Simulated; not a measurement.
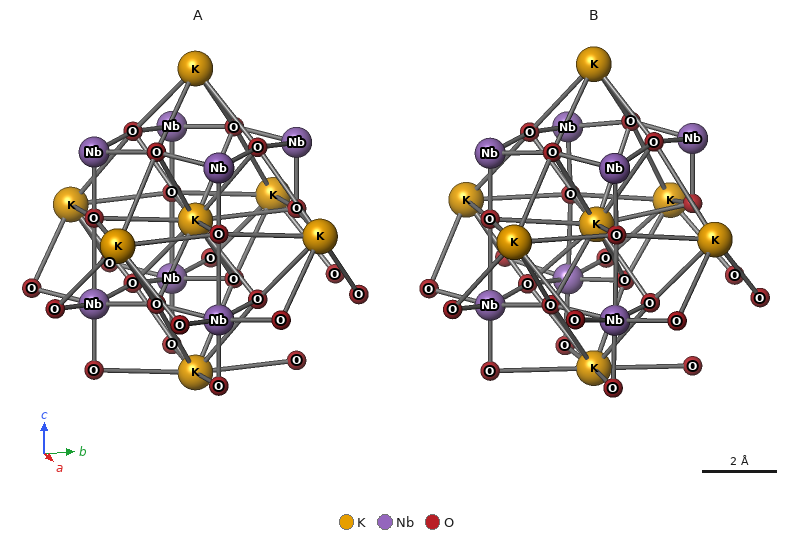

Two geometries of a defect cell of composition K8Nb7O24, drawn at one scale. One is the start of a relaxation, the other its converged end. Style: ball-and-stick. Shown: the atoms within 5.0 Å of the atom that moves most (axes of the conventional cell (2 times the calculation's cell)), slightly off an axis. Lengths and directions refer to the drawn axes.

These are results of an electronic-structure code, DFT PBE, scalar-relativistic, plane waves, PAW, not measurements. Settings: plane-wave cutoff 420 eV; k-point mesh 2 × 2 × 2; occupations gaussian; smearing width 0.01 eV; collinear spin; atoms relaxed in a fixed cell; force threshold 0.025 eV/Å; at most 45 steps.

Which geometry has the lower energy?

Structure B is the relaxed one. Case: Nb vacancy (site a), charge +0, atoms relaxed at the host's cell. The largest moves, 0.18 Å, are those of K atoms. Largest moves by element: K 0.18 Å, O 0.18 Å, Nb 0.11 Å. The cell stays as it was. Near-neighbour distances that change, for instance: Nb–O 2.387 → 2.128 Å, Nb–O 2.008 → 1.829 Å, K–Nb 3.481 → 3.644 Å, K–O 3.011 → 2.851 Å. Bond angles that change, for instance: O–Nb–O 167.5° → 164.3°, O–Nb–O 83.8° → 81.4°. After 8 accepted moves (10 points after the start) the energy has fallen by 1.106 eV per cell of the calculation. The largest force component goes from 2.2 to 0.012 eV/Å. 2 steps only repeated the SCF at the same geometry.

Limits of the set-up: the k-point mesh may be coarse for a cell with partly filled bands; the periodic images lie only 8.4 Å apart, so the values are limited by the cell's size.

The PBE relaxation behind this (39 atoms in its input) took 4.6 min on 4 threads of Arm Neoverse V1, with a peak memory of 2.3 GiB. The command was `dft run input.yaml --threads 4 --pin off --max-ram 6144MiB --backend cpu --events-out ev --progress --plain --runs-dir out`. The machine was shared with other jobs. The program was a development build.
